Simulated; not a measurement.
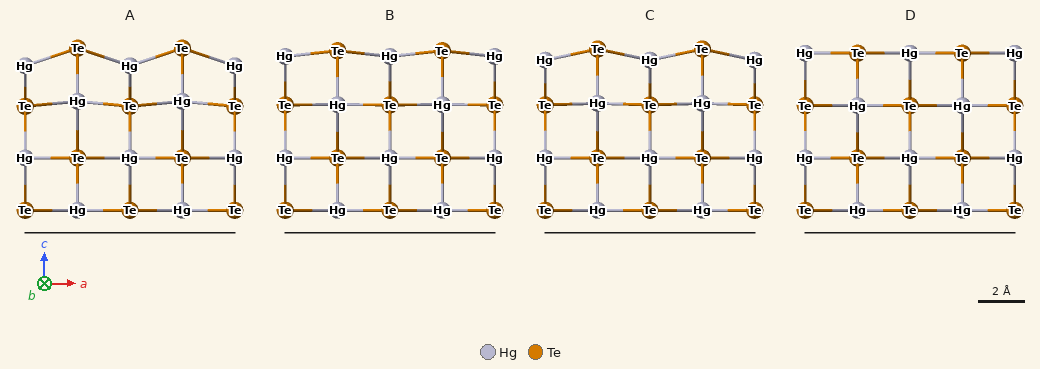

4 geometries from one constrained relaxation of a slab of composition HgTe (cut from the F-43m phase), in shuffled order. A ball-and-stick model of the 2 × 1 repeat of the cell, outlined in the plane, without the vacuum, seen along the b axis.

Case: clean slab, lower half held. The slab is the (1 1 0) face of HgTe. 4 atoms are held fixed.

Method: DFT r2SCAN, scalar-relativistic, plane waves, PAW. Settings: plane-wave cutoff 500 eV; k-point mesh 6 × 5 × 1; occupations gaussian; smearing width 0.1 eV; no spin polarisation; dipole correction; atoms relaxed in a fixed cell; force threshold 0.03 eV/Å; at most 70 steps.

> Put them in the order of the run, from the start to the converged end.

D, B, C, A. They are steps 0, 1, 2, 5, at +0.468 eV per cell of the calculation, +0.212 eV per cell of the calculation, +75.0 meV per cell of the calculation relative to the last. The energy falls by 0.468 eV per cell of the calculation in 4 accepted moves (5 points after the start). Largest force component left free by the constraints: 0.76 eV/Å at the start, 0.021 eV/Å at the end. 1 step only repeated the SCF at the same geometry. The atom that moves furthest is a Hg atom (0.66 Å at 32° to the normal (−c side)). Largest moves by element: Hg 0.66 Å, Te 0.23 Å. The cell doesn't change. Some distances before and after: Hg–Te 2.846 → 2.950 Å, Hg–Te 2.846 → 2.766 Å, Hg–Te 2.846 → 2.806 Å, Hg–Te 2.846 → 2.880 Å. Bond angles that change, for instance: Hg–Te–Hg 109.5° → 91.2°, Hg–Te–Hg 109.5° → 93.3°, Te–Hg–Te 109.5° → 122.8°. Cost: 4.9 min on 4 threads of Arm Neoverse V2, with other jobs on the host, peak memory 3.3 GiB.
